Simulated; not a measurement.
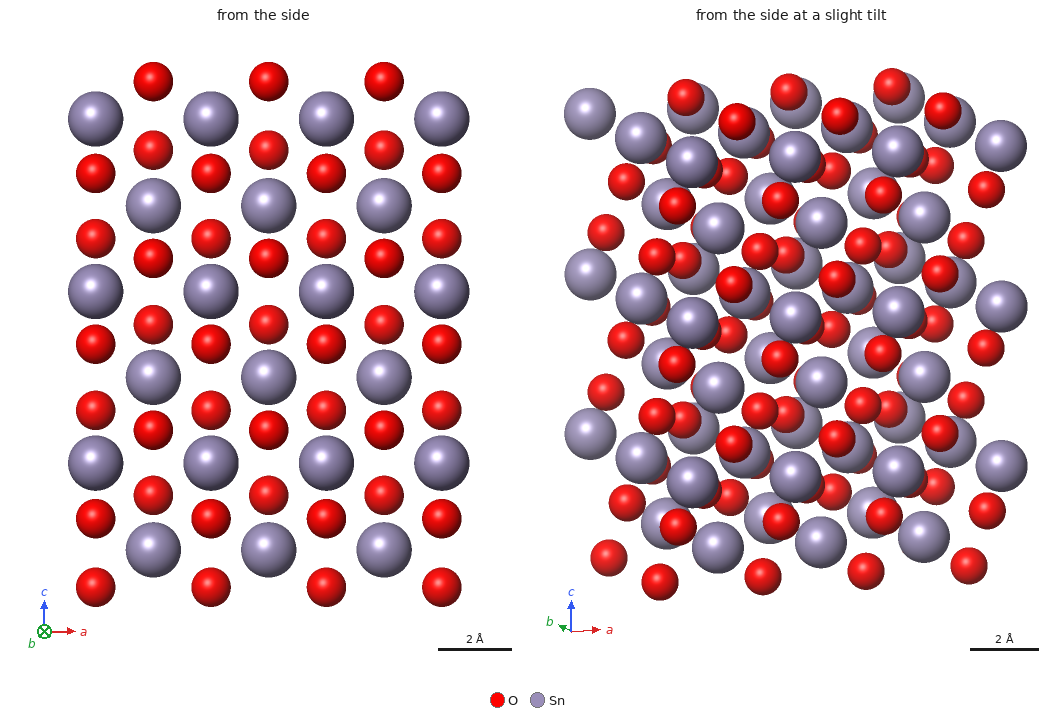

A spheres-only picture of a periodic slab, seen from the side and from the side at a slight tilt. The surface normal points up in side views; the vacuum is left out. 3×2 cells are drawn in the plane, with atoms at the edges repeated.

The cell holds 6 Sn, 12 O. The slab was cut from bulk SnO2 (P4_2/mnm).

Which species face the vacuum on either side?

Answer. The top face ends in O, the bottom face in O. The two faces are alike.

Read the thickness off the scale bar.

Answer. About 14 Å from the lowest to the highest atom.

Which (hkl) is this?

Answer. (0 1 0).

Calculation details: DFT r2SCAN, scalar-relativistic, plane waves, PAW; plane waves to 500 eV, an 8×6×1 k-point mesh, Gaussian smearing of 0.05 eV, no spin polarisation.

Place the band edges on the vacuum scale of the top face.

Answer. The valence edge lies 8.44 eV below it (ionisation potential) and the conduction edge 6.35 eV (electron affinity). These are Kohn-Sham band edges, only estimates of the true removal and addition energies, and on cut faces they can belong to dangling-bond states in place of the bulk bands.

Origin of the cell: a structure based on an entry of the Materials Project, from which, or from its relaxed cell, a slab was cut. The atoms were relaxed in a fixed cell with DFT r2SCAN, scalar-relativistic, plane waves, PAW.

The r2SCAN relaxation behind this (18 atoms in its input) needed 16 min of wall time on 2 threads of Intel Xeon at 2.5 GHz (Skylake/Cascade Lake), with a peak memory of 2.2 GiB. Command: `dft run input.yaml --threads 2 --pin off --max-ram 5120MiB --backend cpu --events-out ev --progress --plain --runs-dir out`. The host was shared, so the time is rough. The program was a development build.
